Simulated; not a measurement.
## Two runs on Al2Cu

System: Al2Cu (I4/mmm, 3 atoms in the cell).
Method of run 1: DFT PBE, scalar-relativistic, plane waves, PAW, PAW set soft_1, no spin polarisation.

The structure derives from a Materials Project entry. Text and figures count atoms from 1; the logs count them from 0 in places.

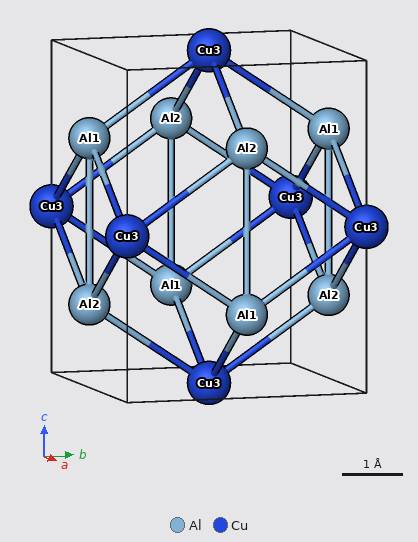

Fig. 1: The structure (ball-and-stick view of the cell 2 times as large as that of the calculation, set on its symmetry axes, seen slightly off an axis; atoms are numbered from 1 in the order of the input). An atom can appear more than once, as a periodic image.

### The input, run 1
```yaml
crystal:
  lattice:
    - [-2.0922936102, 2.0922936102, 2.795]
    - [2.0922936102, -2.0922936102, 2.795]
    - [2.0922936102, 2.0922936102, -2.795]
  atoms:
    - { symbol: Al, position: [0.75, 0.25, 0.5] }
    - { symbol: Al, position: [0.25, 0.75, 0.5] }
    - { symbol: Cu, position: [0.5, 0.5, 0.0] }
basis:
  ecutwfc: 520.0
kpoints:
  mp_grid: { grid: [14, 14, 14] }
hamiltonian:
  xc: pbe
  pseudopotentials: { kind: paw, paw: { folder: soft_1 } }
scf:
  occupations: { method: gaussian, width: 0.15 }
output:
  forces: true
  stress: true
  eigenvalues: true
```

Command:
```bash
dft run input.yaml --threads 2 --pin off --max-ram 4096MiB --backend cpu --events-out ev --progress --plain --runs-dir out
```

Hardware: 2 threads of Arm Neoverse N1, 98 GiB of memory available, shared host.

### Output, shortened to warnings, some set-up lines, iterations and results (run 1)
```
Basis set: ecut = 520 eV, 1339 PW (Γ), exchange–correlation on 64×64×64 points (8 copies of the dense FFT grid, shifted against one another)
Symmetry: 16 space group operations
k-points: 244 of 2744
Initial density: superposition of atomic densities (chi_scale 0.1, normalization cell, long waves kept (reshape's long-wave potential 0.00 eV rms))
[...]
SCF iter   1: F=—  HF=-7704.080898 eV  |F-HF|=—  |Δ(HF+E_count)|=         —  Δρ=3.24e-1  dr2=3.55e1  ethr=3.10e-3  ⟨swp⟩=5.1  Hψ=19929  notcnv=0
SCF iter   2: F=—  HF=-7701.404099 eV  |F-HF|=—  |Δ(HF+E_count)|=    2.68e0  Δρ=1.16e-1  dr2=5.34e0  ethr=3.10e-3  ⟨swp⟩=2.3  Hψ=10268  notcnv=0  defer=47
SCF iter   3: F=—  HF=-7700.866264 eV  |F-HF|=—  |Δ(HF+E_count)|=   5.38e-1  Δρ=5.14e-2  dr2=1.20e0  ethr=3.10e-3  ⟨swp⟩=2.0  Hψ=6992  notcnv=0  defer=53
SCF iter   4: F=—  HF=-7700.734475 eV  |F-HF|=—  |Δ(HF+E_count)|=   1.32e-1  Δρ=1.35e-2  dr2=1.20e-1  ethr=3.10e-3  ⟨swp⟩=2.1  Hψ=5587  notcnv=0  defer=55
SCF iter   5: F=—  HF=-7700.718290 eV  |F-HF|=—  |Δ(HF+E_count)|=   1.62e-2  Δρ=1.28e-3  dr2=3.91e-4  ethr=4.80e-4  ⟨swp⟩=2.8  Hψ=8089  notcnv=0  defer=56
SCF iter   6: F=—  HF=-7700.719026 eV  |F-HF|=—  |Δ(HF+E_count)|=   7.36e-4  Δρ=4.99e-4  dr2=1.78e-4  ethr=1.56e-6  ⟨swp⟩=2.0  Hψ=7367  notcnv=0  defer=55
SCF iter   7: F=—  HF=-7700.718975 eV  |F-HF|=—  |Δ(HF+E_count)|=   5.04e-5  Δρ=2.10e-4  dr2=1.46e-5  ethr=7.11e-7  ⟨swp⟩=2.0  Hψ=6145  notcnv=0  defer=55
SCF iter   8: F=—  HF=-7700.718982 eV  |F-HF|=—  |Δ(HF+E_count)|=   6.53e-6  Δρ=3.46e-5  dr2=1.12e-6  ethr=5.86e-8  ⟨swp⟩=2.2  Hψ=7061  notcnv=0  defer=55
SCF iter   9: F=—  HF=-7700.718982 eV  |F-HF|=—  |Δ(HF+E_count)|=   6.61e-7  Δρ=8.40e-6  dr2=6.82e-8  ethr=4.00e-10  ⟨swp⟩=6.5  Hψ=19935  notcnv=0
SCF iter  10: F=-7700.718982 eV  HF=-7700.718982 eV  |F-HF|=1.03e-9  |Δ(HF+E_count)|=   6.68e-9  Δρ=1.39e-6  dr2=1.63e-9  ethr=2.73e-10  ⟨swp⟩=4.0  Hψ=13253  notcnv=0
SCF 1 converged in 10 iterations: F = -7700.718982 eV  dr2 = 1.63e-9
SCF converged after 10 iterations
Free energy (F): -7700.718982 eV
Harris-Foulkes:  -7700.718982 eV  (|F-HF|=1.03e-9)
Internal energy: -7700.708356 eV  (E = F + TS)
E sigma→0 (E₀):  -7700.713669 eV
Entropy (-TS):   -0.010627 eV (-3.542 meV/atom)
Fermi energy:    8.839884 eV
--- Per-component energies (eV) ---
  E_band       = -502.229675
  E_kinetic    = 307.843697
  E_local      = -6395.544716  (includes V_loc(G=0)·N_el)
  E_nonlocal   = 900.669263
  E_hartree    = 2786.048832
  E_xc         = -145.113486
  E_vxc        = -148.434166  (∫ρ·V_xc dr)
  E_paw        = -2748.360177  (= ΣΔE_a)
  E_vpaw       = -738.863737  (= ΣTr[D̂ρ^β])
  E_aug_tail   = 0.000368  (compensation charges beyond the density's cutoff)
  E_ewald      = -2406.252137
  E_smearing   = -0.010627  (= −TS)
  E_closure    = -0.000000  (closes the sum)
  Σ components = -7700.718982   (vs F -7700.718982, Δ=0.00e0)
--- Forces (eV/Å), atoms counted from 1 ---
  atom   1  Al     0.00000000    -0.00000000     0.00000000
  atom   2  Al     0.00000000    -0.00000000     0.00000000
  atom   3  Cu    -0.00000000    -0.00000000     0.00000000
  max |Σ_I F_I| component: 4.51e-17 eV/Å
--- Stress (GPa, compression-positive) ---
       -2.745974       0.000000       0.000000
        0.000000      -2.745974       0.000000
        0.000000      -0.000000       2.797445
  P = ⅓ Tr σ = -0.8982 GPa (-8.982 kbar)
```

For run 2 the input was changed thus:
```diff
+  ecutrho_ratio: 6
+  dispersion: d3bj
```

What does this change do to the results?

The total energies belong to different models, so their difference says nothing on which is more stable or more accurate. The pressure goes from −0.90 to −4.70 GPa. The number of SCF iterations is the same.

### Output, shortened to warnings, some set-up lines, iterations and results (run 2)
```
Basis set: ecut = 520 eV, 1339 PW (Γ), exchange–correlation on 80×80×80 points (8 copies of the dense FFT grid, shifted against one another)
Symmetry: 16 space group operations
k-points: 244 of 2744
Initial density: superposition of atomic densities (chi_scale 0.1, normalization cell, long waves kept (reshape's long-wave potential 0.00 eV rms))
[...]
SCF iter   1: F=—  HF=-7705.180806 eV  |F-HF|=—  |Δ(HF+E_count)|=         —  Δρ=3.24e-1  dr2=3.55e1  ethr=3.10e-3  ⟨swp⟩=5.1  Hψ=19892  notcnv=0
SCF iter   2: F=—  HF=-7702.503939 eV  |F-HF|=—  |Δ(HF+E_count)|=    2.68e0  Δρ=1.16e-1  dr2=5.34e0  ethr=3.10e-3  ⟨swp⟩=2.3  Hψ=10269  notcnv=0  defer=47
SCF iter   3: F=—  HF=-7701.965998 eV  |F-HF|=—  |Δ(HF+E_count)|=   5.38e-1  Δρ=5.13e-2  dr2=1.20e0  ethr=3.10e-3  ⟨swp⟩=2.0  Hψ=6993  notcnv=0  defer=53
SCF iter   4: F=—  HF=-7701.834362 eV  |F-HF|=—  |Δ(HF+E_count)|=   1.32e-1  Δρ=1.35e-2  dr2=1.20e-1  ethr=3.10e-3  ⟨swp⟩=2.1  Hψ=5577  notcnv=0  defer=55
SCF iter   5: F=—  HF=-7701.818123 eV  |F-HF|=—  |Δ(HF+E_count)|=   1.62e-2  Δρ=1.28e-3  dr2=3.98e-4  ethr=4.81e-4  ⟨swp⟩=2.8  Hψ=8084  notcnv=0  defer=56
SCF iter   6: F=—  HF=-7701.818862 eV  |F-HF|=—  |Δ(HF+E_count)|=   7.38e-4  Δρ=4.98e-4  dr2=1.78e-4  ethr=1.59e-6  ⟨swp⟩=2.0  Hψ=7367  notcnv=0  defer=55
SCF iter   7: F=—  HF=-7701.818812 eV  |F-HF|=—  |Δ(HF+E_count)|=   4.98e-5  Δρ=2.10e-4  dr2=1.46e-5  ethr=7.11e-7  ⟨swp⟩=2.0  Hψ=6146  notcnv=0  defer=55
SCF iter   8: F=—  HF=-7701.818812 eV  |F-HF|=—  |Δ(HF+E_count)|=   2.07e-7  Δρ=3.46e-5  dr2=1.12e-6  ethr=5.84e-8  ⟨swp⟩=2.2  Hψ=7055  notcnv=0  defer=55
SCF iter   9: F=—  HF=-7701.818813 eV  |F-HF|=—  |Δ(HF+E_count)|=   6.58e-7  Δρ=8.40e-6  dr2=6.77e-8  ethr=4.00e-10  ⟨swp⟩=6.5  Hψ=19987  notcnv=0
SCF iter  10: F=-7701.818813 eV  HF=-7701.818813 eV  |F-HF|=1.04e-9  |Δ(HF+E_count)|=   6.55e-9  Δρ=1.40e-6  dr2=1.64e-9  ethr=2.71e-10  ⟨swp⟩=4.0  Hψ=13250  notcnv=0
SCF 1 converged in 10 iterations: F = -7701.818813 eV  dr2 = 1.64e-9
SCF converged after 10 iterations
Free energy (F): -7701.818813 eV
Harris-Foulkes:  -7701.818813 eV  (|F-HF|=1.04e-9)
Internal energy: -7701.808186 eV  (E = F + TS)
E sigma→0 (E₀):  -7701.813499 eV
Entropy (-TS):   -0.010627 eV (-3.542 meV/atom)
Fermi energy:    8.839884 eV
--- Per-component energies (eV) ---
  E_band       = -502.229670
  E_kinetic    = 307.843698
  E_local      = -6395.544504  (includes V_loc(G=0)·N_el)
  E_nonlocal   = 900.669267
  E_hartree    = 2786.048810
  E_xc         = -145.113489
  E_vxc        = -148.434165  (∫ρ·V_xc dr)
  E_paw        = -2748.360185  (= ΣΔE_a)
  E_vpaw       = -738.863722  (= ΣTr[D̂ρ^β])
  E_aug_tail   = 0.000188  (compensation charges beyond the density's cutoff)
  E_ewald      = -2406.252137
  E_disp       = -1.099833  (pairwise vdW)
  E_smearing   = -0.010627  (= −TS)
  E_closure    = 0.000000  (closes the sum)
  Σ components = -7701.818813   (vs F -7701.818813, Δ=0.00e0)
--- Forces (eV/Å), atoms counted from 1 ---
  atom   1  Al     0.00000000     0.00000000     0.00000000
  atom   2  Al    -0.00000000     0.00000000     0.00000000
  atom   3  Cu    -0.00000000     0.00000000    -0.00000000
  max |Σ_I F_I| component: 1.39e-17 eV/Å
--- Stress (GPa, compression-positive) ---
       -6.548080      -0.000000       0.000000
       -0.000000      -6.548080      -0.000000
        0.000000      -0.000000      -1.014687
  P = ⅓ Tr σ = -4.7036 GPa (-47.036 kbar)
```

### The two runs side by side

```csv
quantity,run 1,run 2
outcome,converged,converged
free energy per atom (eV),−2566.9063,−2567.2729
"energy per atom, smearing taken to zero (eV)",−2566.9046,−2567.2712
gap on the mesh (eV),0.00,0.00
pressure (GPa),−0.90,−4.70
largest force (eV/Å),0.000,0.000
SCF iterations,10,10
irreducible k-points,244,244
plane waves at Γ,1339,1339
wall time (shared host),18 s,18 s
```
